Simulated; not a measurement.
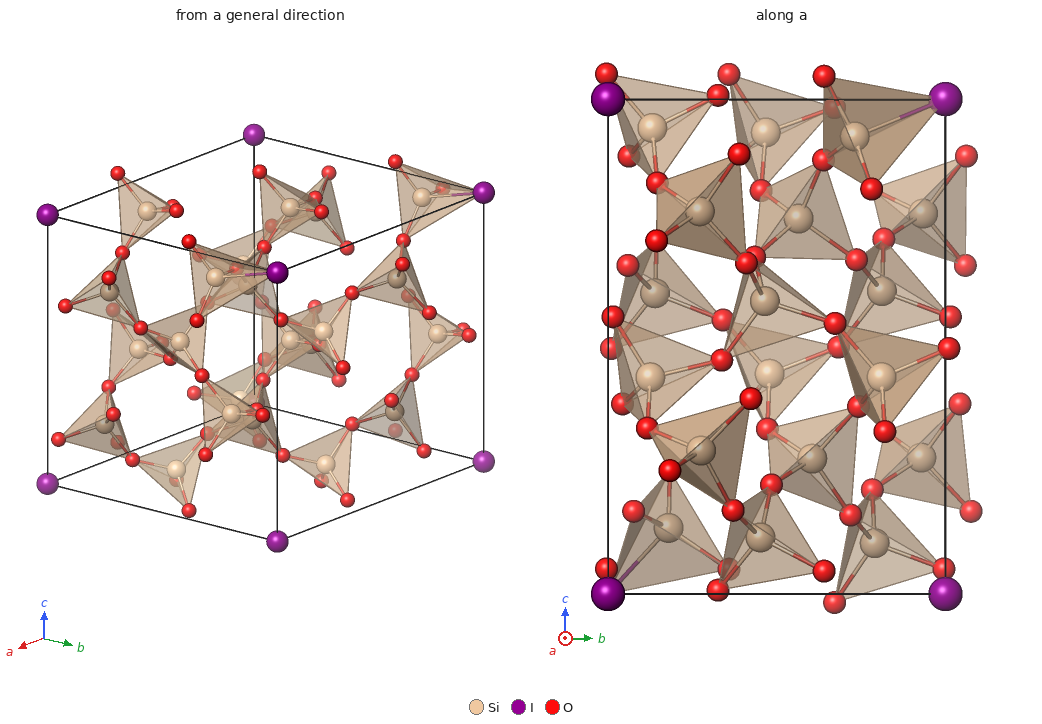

An orthographic polyhedral view of the structure, from a general direction and along the a axis. The outline marks the simulation cell. Some atoms of the next cells are drawn as well.

Size of the cell: a = 8.52 Å, b = 8.52 Å, c = 10.82 Å, α = 90.00°, β = 90.00°, γ = 120.00°.

The composition is Si$_{18}$IO$_{35}$.

What is O bonded to?

Each O has two Si in a bent arrangement at about 1.6 to 1.7 Å.

Does the bonding give isolated units, chains, sheets or a framework?

The bonds build a three-dimensional framework.

The cell started as a measured structure from the Crystallography Open Database, repeated into a supercell with a point defect put in. The atoms were relaxed in a fixed cell with DFT, PBE, plane-wave PAW, scalar-relativistic.

At this level of theory the cell isn't at rest (compressed, at 5 GPa), so its distances can differ from those at equilibrium, the more so the softer the solid.

Timing: the run behind this (54 atoms in its input) took 7.2 min of wall time on 4 threads of Arm Neoverse V2. The command was `dft run input.yaml --threads 4 --pin off --max-ram 8192MiB --backend cpu --events-out ev --progress --plain --runs-dir out`. The host was shared with other jobs. The program was a development build.
